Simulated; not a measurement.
Geometry relaxation, with input and output: Si₁₆C₁₅ (part 2 of 2)

The same run, continued: Si₁₆C₁₅ (defect cell, 31 atoms in the cell); DFT LDA, scalar-relativistic, plane waves, PAW, no spin polarisation; cutoff 420 eV, 2×2×2 k-mesh, Gaussian smearing of 0.01 eV. The structure derives from a Materials Project entry. It belongs to a series of runs on one base structure; here: C vacancy (site b), charge +0, atoms relaxed at the host's cell.

**Output, continued**
```
  k-point 1: bands = ["-5.9200", "-5.7313", "-3.6076", "-3.5082", "-2.5578", "-2.5565", "-2.5235", "-2.5225", "-2.4761", "-2.0846", "-1.5234", "-1.5232", "-1.4883", "-1.4874", "-1.4140", "0.8510", "1.1525", "1.1527", "1.1690", "1.3800", "1.3806", "1.3862", "1.8717", "1.8719", "1.9274", "2.0974", "2.2870", "2.2874", "2.4837", "4.8506", "5.4304", "5.4318", "5.4766", "5.5413", "5.5418", "5.8703", "6.2029", "6.2467", "6.2672", "6.2675", "6.6190", "6.6195", "6.7485", "6.7491", "6.8111", "6.8120", "7.2631", "7.4464", "7.7067", "7.7138", "7.7520", "7.7522", "7.9388", "7.9404", "8.2628", "8.2674", "8.2678", "8.7084", "8.7089", "9.1076", "9.1080", "10.4520", "11.8607", "11.8619", "11.9542", "11.9545", "12.1886", "12.4374", "12.9294", "12.9322", "13.5328", "13.6207", "13.6214", "13.9803", "13.9942", "13.9955", "14.7301", "14.9848", "15.5210", "15.5231", "15.5505", "15.5508", "15.7466", "15.8662", "16.2305", "16.3845", "16.3852", "16.4882", "16.4892", "16.6374", "16.6383", "16.6960", "16.7293"]
  k-point 2: bands = ["-5.1471", "-4.9944", "-4.0131", "-3.9818", "-3.9266", "-3.6490", "-3.1490", "-2.8985", "-2.2357", "-2.1668", "-2.1139", "-1.8977", "-1.6807", "-1.1180", "-0.8366", "1.3127", "1.5301", "1.7303", "2.0989", "2.2398", "2.2714", "2.3147", "2.5305", "2.8714", "3.5973", "3.6178", "4.0064", "4.0265", "4.0384", "4.1698", "4.2281", "4.3850", "4.5171", "4.5849", "4.6231", "4.6339", "4.8984", "5.4827", "5.5853", "5.7751", "6.0429", "6.1582", "6.1675", "6.3406", "6.4272", "6.6487", "6.6913", "6.8131", "6.9922", "7.0016", "7.1147", "7.2013", "7.3711", "7.5922", "7.6042", "7.6517", "7.9160", "8.1658", "8.3705", "8.4817", "8.7357", "9.9933", "11.1737", "12.3499", "12.9546", "13.0828", "13.0871", "13.2615", "13.6347", "13.7659", "13.8083", "14.1734", "14.3052", "14.4245", "14.4408", "14.7776", "15.4756", "15.7312", "15.7530", "15.9884", "16.1515", "16.2467", "16.3714", "16.4300", "17.0281", "17.0571", "17.0982", "17.1230", "17.1484", "17.1732", "17.4251", "17.4934", "17.5212"]
  k-point 7: bands = ["-4.8587", "-4.8459", "-4.8299", "-4.5083", "-2.9094", "-2.8732", "-2.8723", "-2.8284", "-2.6624", "-2.6322", "-2.6115", "-1.9474", "-1.2941", "-1.2514", "-1.1937", "1.1885", "1.9100", "1.9649", "2.0677", "2.0856", "2.7486", "2.7744", "2.7924", "2.8703", "2.8801", "3.1659", "3.3794", "4.0271", "4.4720", "4.4793", "4.5223", "4.5491", "4.6056", "4.6376", "4.7264", "5.0049", "5.0605", "5.2470", "5.4229", "5.4695", "5.7341", "5.7549", "5.7603", "5.7747", "6.0024", "6.0515", "7.0009", "7.0142", "7.0438", "7.0695", "7.4727", "7.5544", "7.5863", "7.6664", "7.7830", "7.9789", "8.0295", "8.3302", "8.3736", "8.3995", "8.4299", "10.2278", "11.4919", "12.1735", "13.1664", "13.2329", "13.2420", "13.3176", "13.3269", "13.3822", "13.5262", "13.6188", "14.8579", "14.9442", "14.9824", "15.1379", "15.1845", "15.2506", "15.4015", "15.5691", "16.1020", "16.1520", "16.2641", "16.2980", "16.3594", "16.3679", "16.4648", "17.1307", "17.6629", "17.7040", "17.7078", "17.7225", "17.7403"]
--- Relaxed structure (4 steps of the walk, 4 accepted, 0 SCFs on fresh bases) ---
  F+E_penalty+E_count = -13387.76729449 eV   max|allowed force component| = 1.837e-2 eV/Å
  atoms:
    - { symbol: Si, position: [0.333458234555966, 0.16762298237557616, 0.06521677813716253] }
    - { symbol: Si, position: [0.8339819513782825, 0.16844860626736688, 0.06181021637168413] }
    - { symbol: Si, position: [0.33275747038922315, 0.6672541436410429, 0.06185039548257295] }
    - { symbol: Si, position: [0.8339878593748784, 0.6671742393640383, 0.0618241925582213] }
    - { symbol: Si, position: [0.1672180892795105, 0.33405468293183704, 0.5622824855590518] }
    - { symbol: Si, position: [0.6665818370214558, 0.33403514638336135, 0.5622707841773099] }
    - { symbol: Si, position: [0.16725604660423826, 0.8346385222572454, 0.5622513956384254] }
    - { symbol: Si, position: [0.667076799485311, 0.8342843954338737, 0.5612252408259193] }
    - { symbol: Si, position: [-0.002892614704774935, -0.0007218911254551458, 0.31133419012028896] }
    - { symbol: Si, position: [0.5021974698042839, -0.0007308668929810191, 0.31151347153156844] }
    - { symbol: Si, position: [0.00038070830169881274, 0.5009123760540372, 0.31267579833901615] }
    - { symbol: Si, position: [0.5022688384866726, 0.5047901564912725, 0.3114765503913556] }
    - { symbol: Si, position: [0.49969857340083035, 0.499784752828268, 0.8128559144695865] }
    - { symbol: Si, position: [1.0002542291050174, 0.5009126057277058, 0.811483808856547] }
    - { symbol: Si, position: [0.4996629454363951, 1.0015205484613565, 0.8128181910516167] }
    - { symbol: Si, position: [1.0013670438077185, 1.0014381511014443, 0.8128367351442641] }
    - { symbol: C, position: [0.8353354438134655, 0.17083760677813717, 0.24892429533167193] }
    - { symbol: C, position: [0.3303866788946456, 0.6661087383197805, 0.24894180405021007] }
    - { symbol: C, position: [0.8354120392706298, 0.6659640418387771, 0.24892713009203568] }
    - { symbol: C, position: [0.16704134809353988, 0.3340982922485903, 0.750537862282626] }
    - { symbol: C, position: [0.6666766851729581, 0.33413796125841383, 0.75052712412824] }
    - { symbol: C, position: [0.16704298178002194, 0.8344763980024644, 0.750504186100055] }
    - { symbol: C, position: [0.6669379542592538, 0.8342976154372879, 0.751149223422681] }
    - { symbol: C, position: [0.49992214325127016, 0.5000703844584605, 0.49958160325197687] }
    - { symbol: C, position: [1.0003413634084755, 0.5008955735887263, 0.4999374029716276] }
    - { symbol: C, position: [0.49997401217958676, 1.0013102321957754, 0.4995802818270443] }
    - { symbol: C, position: [1.0013179109027421, 1.0013680559773215, 0.49949806913653966] }
    - { symbol: C, position: [0.0007744460111094311, 0.0012047689768176957, 1.0014657415462584] }
    - { symbol: C, position: [0.4998869902894171, 0.0013206769490533565, 1.0014854202302688] }
    - { symbol: C, position: [0.00025292954660569635, 0.5009555694358616, 0.9986384760355139] }
    - { symbol: C, position: [0.4999078288995675, 0.5003509005345405, 1.001538035638658] }
```

**Trajectory as extended XYZ (Å, eV, eV/Å), 4 frames, from step=1 to step=4**
```
31
Lattice="3.0584 -5.2973 0.0000 -6.1168 0.0000 0.0000 0.0000 0.0000 -10.0121" Properties=species:S:1:pos:R:3:forces:R:3 step=1 energy=-13387.39462
Si   -0.0639   -1.8190   -0.6509    1.5756   1.2486  -0.2438
Si    1.5292   -4.4145   -0.6223    0.1320   0.0392   0.1460
Si   -3.0584   -1.7658   -0.6223   -0.2908   0.0234   0.3260
Si   -1.5292   -4.4145   -0.6223   -0.1789  -0.2689  -0.0415
Si   -1.5292   -0.8829   -5.6284    0.1349   0.0391  -0.0211
Si    0.0000   -3.5316   -5.6284   -0.0289   0.0369   0.1970
Si   -4.5876   -0.8829   -5.6284   -0.1458   0.0650   0.0323
Si   -3.0584   -3.5316   -5.6284   -0.0045  -0.1490   0.1001
Si   -0.0322    0.0189   -3.0995    0.8186  -0.4369  -0.4936
Si    1.6342   -2.6658   -3.1539   -1.4868  -0.5662   0.1142
Si   -3.0584    0.0000   -3.1248   -0.1516   0.5101  -0.1510
Si   -1.6884   -2.6492   -3.1440    2.4950  -1.5307  -0.4261
Si   -1.5292   -2.6487   -8.1309    0.0534   0.1035   0.1941
Si    0.0000   -5.2973   -8.1309   -0.0064  -0.0776   0.1147
Si   -4.5876   -2.6487   -8.1309   -0.0976   0.1302  -0.0045
Si   -3.0584   -5.2973   -8.1309   -0.0001  -0.1807  -0.0557
C     1.5292   -4.4145   -2.5050   -0.7008   0.1026   0.4361
C    -3.0584   -1.7658   -2.5050   -0.7508   1.6850   1.0966
C    -1.5292   -4.4145   -2.5050    0.0153   0.0814   0.2634
C    -1.5292   -0.8829   -7.5110   -0.0388  -0.0107  -0.0597
C     0.0000   -3.5316   -7.5110   -0.0189   0.0050  -0.0269
C    -4.5876   -0.8829   -7.5110    0.0273   0.0011  -0.0087
C    -3.0584   -3.5316   -7.5110    0.0227   0.0164  -0.1482
C    -1.5292   -2.6487   -5.0016   -0.1128   0.1750  -0.1434
C     0.0000   -5.2973   -5.0016    0.0172  -0.0613   0.0902
C    -4.5876   -2.6487   -5.0016    0.0673   0.0755  -0.3567
C    -3.0584   -5.2973   -5.0016   -0.0849  -0.1285   0.0826
C     0.0000    0.0000  -10.0077   -0.1534  -0.4630  -0.4263
C     1.5292   -2.6487  -10.0077   -0.3232   0.0114  -0.4810
C    -3.0584    0.0000  -10.0077    0.0180  -0.0203  -0.1234
C    -1.5292   -2.6487  -10.0077   -0.8025  -0.4556   0.0181
31
Lattice="3.0584 -5.2973 0.0000 -6.1168 0.0000 0.0000 0.0000 0.0000 -10.0121" Properties=species:S:1:pos:R:3:forces:R:3 step=2 energy=-13387.65584
Si   -0.0335   -1.7845   -0.6790    0.8048   0.5941  -0.0193
Si    1.5256   -4.4146   -0.6152    0.0233   0.0215  -0.0116
Si   -3.0635   -1.7614   -0.6138   -0.0124  -0.0237  -0.0055
Si   -1.5319   -4.4165   -0.6146   -0.0157  -0.0020  -0.0367
Si   -1.5311   -0.8855   -5.6312    0.0308  -0.0157   0.0381
Si   -0.0031   -3.5308   -5.6226   -0.0028   0.0320   0.0379
Si   -4.5931   -0.8856   -5.6277   -0.0299  -0.0153   0.0323
Si   -3.0609   -3.5367   -5.6292   -0.0055   0.0104   0.1165
Si   -0.0158    0.0098   -3.1068    0.4092  -0.1810  -0.2478
Si    1.5987   -2.6700   -3.1325   -0.7171  -0.2378   0.0690
Si   -3.0608    0.0059   -3.1272   -0.0133   0.0407  -0.0232
Si   -1.6317   -2.6621   -3.1278    1.2931  -0.7308  -0.2303
Si   -1.5298   -2.6458   -8.1411    0.0946   0.0444   0.1181
Si   -0.0050   -5.2971   -8.1238    0.0069   0.0046   0.0409
Si   -4.5953   -2.6456   -8.1414   -0.0885   0.0403   0.1043
Si   -3.0624   -5.3019   -8.1384   -0.0011  -0.0837   0.0570
C     1.5258   -4.4268   -2.4936   -0.3957   0.1007   0.1805
C    -3.0531   -1.7606   -2.4984   -0.5031   0.9557   0.6050
C    -1.5229   -4.4229   -2.4892   -0.0258   0.0274  -0.0062
C    -1.5329   -0.8840   -7.5145   -0.0178   0.0080  -0.0057
C    -0.0044   -3.5286   -7.5090    0.0031  -0.0164  -0.0485
C    -4.5930   -0.8842   -7.5111    0.0196   0.0051  -0.0345
C    -3.0622   -3.5310   -7.5208    0.0056  -0.0004  -0.1150
C    -1.5323   -2.6486   -4.9966   -0.0439   0.0372  -0.1406
C    -0.0028   -5.3004   -5.0021   -0.0097   0.0302   0.0326
C    -4.5890   -2.6503   -4.9947   -0.0001   0.0212  -0.2746
C    -3.0627   -5.3032   -5.0040   -0.0116  -0.0577   0.1169
C    -0.0042    0.0014  -10.0159   -0.0337  -0.2796  -0.2441
C     1.5214   -2.6454  -10.0227   -0.1469   0.0377  -0.2171
C    -3.0612    0.0017  -10.0011   -0.0237  -0.0152   0.0026
C    -1.5178   -2.6382  -10.0270   -0.5926  -0.3519   0.1091
31
Lattice="3.0584 -5.2973 0.0000 -6.1168 0.0000 0.0000 0.0000 0.0000 -10.0121" Properties=species:S:1:pos:R:3:forces:R:3 step=3 energy=-13387.76490
Si   -0.0041   -1.7601   -0.6679   -0.0204  -0.0655   0.0838
Si    1.5197   -4.4171   -0.6173   -0.0405   0.0052  -0.0130
Si   -3.0621   -1.7641   -0.6186   -0.0076   0.0277  -0.0047
Si   -1.5306   -4.4161   -0.6156    0.0363   0.0049  -0.0105
Si   -1.5328   -0.8865   -5.6278   -0.0296  -0.0105   0.0083
Si   -0.0060   -3.5308   -5.6289    0.0045  -0.0097  -0.0017
Si   -4.5960   -0.8868   -5.6293    0.0348  -0.0108   0.0152
Si   -3.0636   -3.5359   -5.6197    0.0063   0.0209  -0.0231
Si   -0.0034    0.0215   -3.1171   -0.0080  -0.0323   0.0138
Si    1.5497   -2.6649   -3.1210   -0.0439   0.0259   0.0120
Si   -3.0621   -0.0037   -3.1309   -0.0180   0.0190   0.0291
Si   -1.5525   -2.6648   -3.1173    0.0365   0.0471  -0.0177
Si   -1.5302   -2.6458   -8.1375    0.0310  -0.0216  -0.0256
Si   -0.0055   -5.3002   -8.1215   -0.0047   0.0383  -0.0569
Si   -4.5985   -2.6458   -8.1404   -0.0156  -0.0262   0.0041
Si   -3.0645   -5.3059   -8.1400    0.0029   0.0201   0.0504
C     1.5075   -4.4258   -2.4904    0.0569  -0.0047  -0.0213
C    -3.0593   -1.7509   -2.4920   -0.0368  -0.0004   0.0056
C    -1.5158   -4.4244   -2.4890   -0.0281  -0.0543  -0.0176
C    -1.5343   -0.8849   -7.5123    0.0215  -0.0028   0.0014
C    -0.0058   -3.5316   -7.5152    0.0039   0.0048   0.0308
C    -4.5943   -0.8850   -7.5138   -0.0196  -0.0041  -0.0001
C    -3.0641   -3.5334   -7.5220   -0.0077  -0.0032  -0.0068
C    -1.5320   -2.6488   -4.9989    0.0208  -0.0200  -0.0474
C    -0.0061   -5.2993   -5.0035   -0.0028  -0.0017  -0.0371
C    -4.5952   -2.6501   -5.0023   -0.0127   0.0042  -0.0090
C    -3.0643   -5.3065   -5.0010    0.0152   0.0337   0.0224
C    -0.0062   -0.0007  -10.0259    0.0186  -0.0391  -0.0281
C     1.5203   -2.6468  -10.0311   -0.0215   0.0292   0.0239
C    -3.0642   -0.0027   -9.9973    0.0095   0.0140   0.0250
C    -1.5288   -2.6456  -10.0275    0.0164   0.0091  -0.0073
31
Lattice="3.0584 -5.2973 0.0000 -6.1168 0.0000 0.0000 0.0000 0.0000 -10.0121" Properties=species:S:1:pos:R:3:forces:R:3 step=4 energy=-13387.76729
Si   -0.0055   -1.7664   -0.6530    0.0032  -0.0019   0.0184
Si    1.5203   -4.4179   -0.6189   -0.0020   0.0032  -0.0159
Si   -3.0638   -1.7627   -0.6193   -0.0029   0.0011  -0.0104
Si   -1.5303   -4.4179   -0.6190    0.0020  -0.0007  -0.0153
Si   -1.5319   -0.8858   -5.6297    0.0001   0.0035   0.0118
Si   -0.0046   -3.5311   -5.6295   -0.0003  -0.0068   0.0087
Si   -4.5938   -0.8860   -5.6293    0.0006   0.0059   0.0086
Si   -3.0630   -3.5337   -5.6191    0.0034  -0.0041  -0.0045
Si   -0.0044    0.0153   -3.1171   -0.0014  -0.0020  -0.0137
Si    1.5404   -2.6603   -3.1189   -0.0031   0.0046  -0.0005
Si   -3.0628   -0.0020   -3.1306    0.0011   0.0046  -0.0032
Si   -1.5516   -2.6607   -3.1185    0.0114   0.0054  -0.0076
Si   -1.5288   -2.6471   -8.1384   -0.0015   0.0032   0.0162
Si   -0.0048   -5.2987   -8.1247    0.0014  -0.0020   0.0067
Si   -4.5980   -2.6469   -8.1381    0.0006   0.0003   0.0117
Si   -3.0630   -5.3046   -8.1382   -0.0033  -0.0048   0.0180
C     1.5098   -4.4251   -2.4923   -0.0102  -0.0076   0.0040
C    -3.0640   -1.7502   -2.4924    0.0066   0.0006   0.0007
C    -1.5186   -4.4255   -2.4923   -0.0005   0.0021   0.0040
C    -1.5327   -0.8849   -7.5145   -0.0029  -0.0006  -0.0044
C    -0.0049   -3.5316   -7.5144   -0.0016  -0.0037  -0.0043
C    -4.5935   -0.8849   -7.5142    0.0017   0.0015  -0.0058
C    -3.0635   -3.5330   -7.5206    0.0047   0.0016  -0.0152
C    -1.5299   -2.6483   -5.0019   -0.0062  -0.0036  -0.0027
C    -0.0044   -5.2992   -5.0054   -0.0001   0.0010   0.0047
C    -4.5957   -2.6485   -5.0019   -0.0038  -0.0010  -0.0083
C    -3.0628   -5.3043   -5.0010   -0.0028   0.0045  -0.0073
C    -0.0050   -0.0041  -10.0268    0.0002  -0.0058  -0.0021
C     1.5208   -2.6481  -10.0270   -0.0003   0.0010  -0.0054
C    -3.0635   -0.0013   -9.9985    0.0009  -0.0009   0.0099
C    -1.5316   -2.6482  -10.0275    0.0050   0.0014   0.0031
```

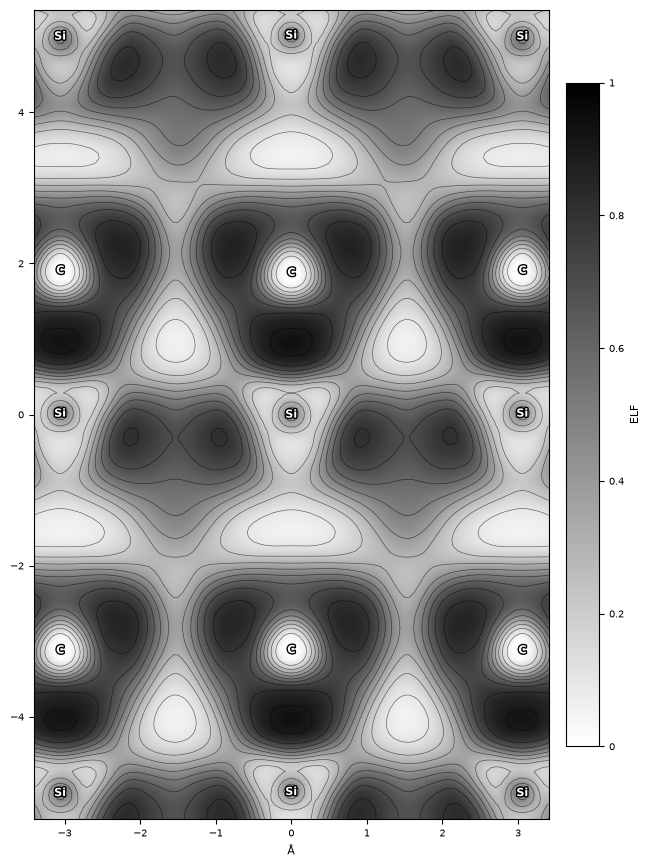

*ELF on the (100) plane of the calculation cell.*

Atoms in the plane: Si and C. Si–C (1.88 Å): the ELF peaks at about 0.90 between the atoms (a shared electron pair). In a PAW calculation such maps are meaningful between the atoms, not at the nuclei.

**Results in brief**

- outcome: converged
- electrons treated: 124
- free energy: −13387.7673 eV
- Fermi energy: 11.050 eV
- gap on the k-point mesh: 0.25 eV
- final volume: 324.42 Å³
- largest force (length of the vector) at the end: 0.019 eV/Å
- wall time: 32 s (CPU time 2.1 min)
- peak memory: 1 GiB

**Remarks**

The k-point mesh may be coarse for a cell of this size, so the results may not be converged.

Hardware used: 4 threads of Arm Neoverse N1. The machine was shared, and the program was a development build.
